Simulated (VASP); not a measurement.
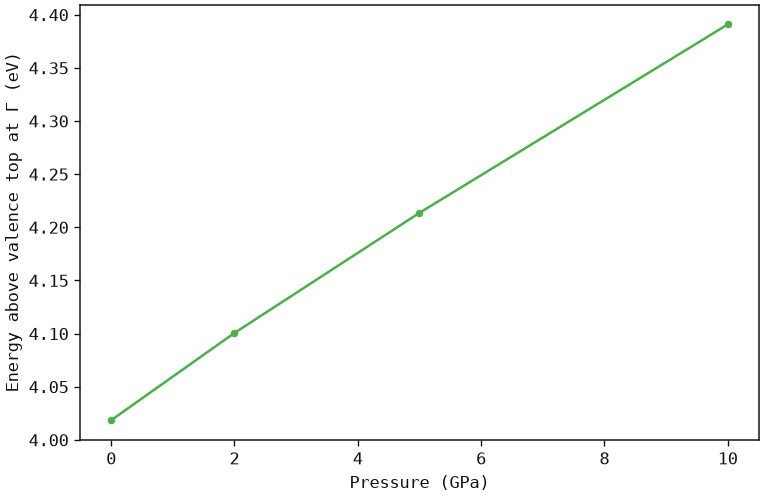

Lowest conduction level at Γ, counted from the valence-band top at Γ.

System: Al2O3, space group R3m (No. 160), 5 atoms in the primitive cell. Cell and atoms are relaxed at each pressure; at 0 GPa, a = 3.034 Å, c = 17.491 Å (hexagonal axes). Level of theory: PBE, VASP PAW PBE potentials, release 64 (Al, O), no spin polarisation, no spin-orbit coupling, 7×7×7 k mesh, 600 eV cutoff, Fermi-Dirac smearing of 0.05 eV; code VASP 6.6.1.

### How does this level move from 0 GPa to 10 GPa?

Γ rises by 0.37 eV.

### What is the pressure coefficient?

A straight line through the points has a slope of +37 at Γ (meV per GPa).

The values:
| pressure | Γ (eV) | volume (Å³/atom) |
| --- | --- | --- |
| 0 GPa | 4.02 | 9.29 |
| 2 GPa | 4.10 | 9.20 |
| 5 GPa | 4.21 | 9.08 |
| 10 GPa | 4.39 | 8.90 |

LDA, GGA and most meta-GGA functionals understate gaps. The usual form of Al2O3 is corundum. A mesh with an odd division misses points of the zone boundary, where a smaller gap can lie.

Run times: 4 timed runs behind this (PBE cell relaxation; inputs of 5 atoms) needed 2.2 to 3.5 min of wall time each, on one MPI rank of Intel Xeon 6975P-C (Granite Rapids). Launch command: `mpirun -np 1 vasp_std > vasp.out`. The hosts were shared, so the times are rough.
